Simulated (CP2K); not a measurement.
System: AlGaN₂, space group P3m1 (No. 156), 4 atoms in the cell.

```cif
data_structure
_symmetry_space_group_name_H-M 'P3m1'
_symmetry_Int_Tables_number 156
_cell_length_a 3.1453
_cell_length_b 3.1453
_cell_length_c 5.0969
_cell_angle_alpha 90.000
_cell_angle_beta 90.000
_cell_angle_gamma 120.000
_cell_volume 43.67
loop_
_atom_site_label
_atom_site_type_symbol
_atom_site_symmetry_multiplicity
_atom_site_Wyckoff_symbol
_atom_site_fract_x
_atom_site_fract_y
_atom_site_fract_z
_atom_site_occupancy
Ga1 Ga 1 c 0.66667 0.33333 0.49717 1
Al1 Al 1 a 0.00000 0.00000 0.99926 1
N1 N 1 a 0.00000 0.00000 0.62816 1
N2 N 1 c 0.66667 0.33333 0.11180 1
```

CP2K; TASK, POTENTIAL_UZH Ga GTH-SCAN-q13, Al GTH-SCAN-q3, N GTH-SCAN-q5; TZVP-MOLOPT-SCAN-GTH basis, no spin polarisation, no spin-orbit coupling, 10×10×5 k mesh, Fermi-Dirac smearing of 0.05 eV.

Predict the main features of the band structure. The path is Γ–M–K–Γ–A–L–H–A|L–M|K–H.

The material is gapped. The gap along this path is 3.70 eV and direct: both edges lie at Γ. Two bands meet at the valence-band top at Γ: it is doubly degenerate (spin aside). The next level lies only 0.15 eV lower. The direct gaps are 5.99 eV at A, 3.70 eV at Γ and 7.38 eV at L.

The potentials were made for another functional. The basis of atomic orbitals isn't converged, which shifts gaps and empty levels. The cell comes from a database of computed structures, and whether it is the stable form of this composition wasn't checked.

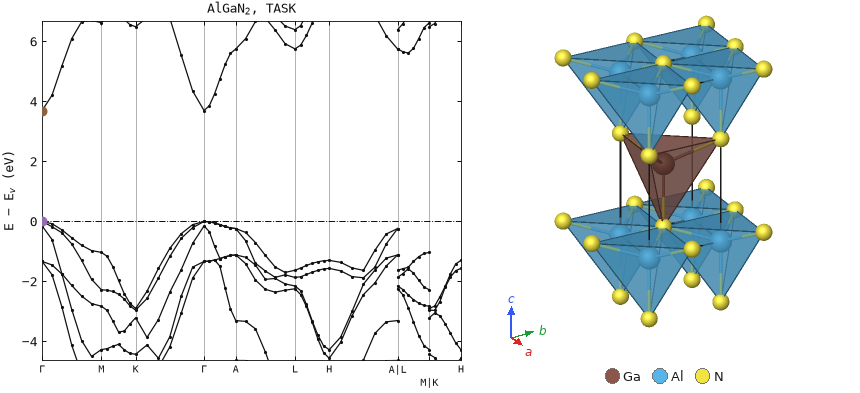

Band structure, beside the structure. Energies are counted from the top of the valence band. The path has few k points, so lines between them are rough.

The TASK band structure behind this (4 atoms in its input) needed 2 min of wall time on 3 MPI ranks of Arm Neoverse V2. Command: `OMP_NUM_THREADS=1 mpirun -n 3 cp2k.psmp -i algan2_bands.inp -o algan2_bands.out`. The host was shared with other jobs, which can slow a run.
